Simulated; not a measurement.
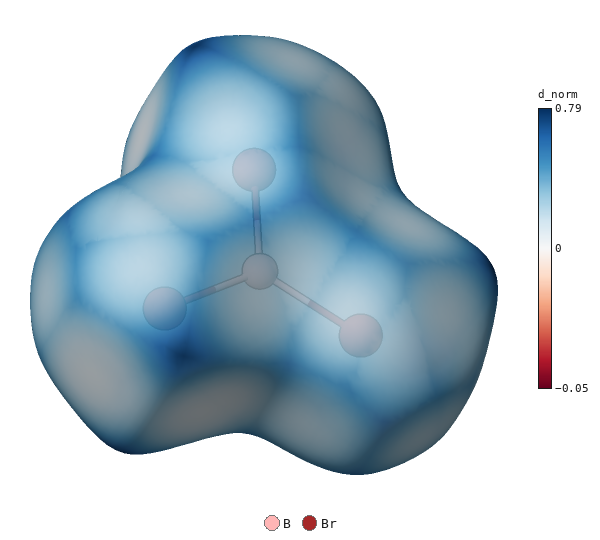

Hirshfeld surface computed for the BBr$_{3}$ molecule in BBr₃ (P6_3/m), coloured by d_norm.

The surface is where the fragment's share of the procrystal density (the sum of the densities of spherically averaged neutral Hartree-Fock atoms) equals one half. d_i and d_e are the distances from the surface to the nearest nucleus inside and outside; d_norm adds both, each measured against its van der Waals radius (Alvarez: B 1.91 Å, Br 1.86 Å), so red marks contacts shorter than the sum of radii, white equal and blue longer.

The cell is taken from a calculation's input that goes back to an entry of the Crystallography Open Database (an earlier step may have relaxed or displaced it).

```yaml
crystal:
  lattice:
    - [6.43040, 0.00000, 0.00000]
    - [-3.21520, 5.56889, 0.00000]
    - [0.00000, 0.00000, 6.84660]
  atoms:
    - { symbol: B, position: [0.33333, 0.66667, 0.75000] }
    - { symbol: B, position: [0.66667, 0.33333, 0.25000] }
    - { symbol: Br, position: [0.04715, 0.36314, 0.75000] }
    - { symbol: Br, position: [0.68401, 0.04715, 0.25000] }
    - { symbol: Br, position: [0.63686, 0.68401, 0.75000] }
    - { symbol: Br, position: [0.95285, 0.63686, 0.25000] }
    - { symbol: Br, position: [0.31599, 0.95285, 0.75000] }
    - { symbol: Br, position: [0.36314, 0.31599, 0.25000] }
```

Question: Which contact with the surroundings is the closest relative to the atoms' sizes?

Answer: Br···Br at 3.81 Å, 102 % of the sum of the van der Waals radii.

Question: How is the surface shared among contacts (both directions of a pair summed)?

Answer: Br···Br 85 %, B···Br 15 %.

Question: Give the size and shape of the surface.

Answer: It encloses about 117 Å³, has an area of about 131 Å² and a globularity of 0.88 (1 for a sphere).

Cost: the PBE+D3(BJ) single point behind this (16 atoms in its input) took 1.7 s of wall time on 4 threads (processor not recorded). The command was `dft run input.yaml --threads 4 --pin off --max-ram 5120MiB --backend cpu --events-out ev --progress --plain --runs-dir out`. The program was a development build.
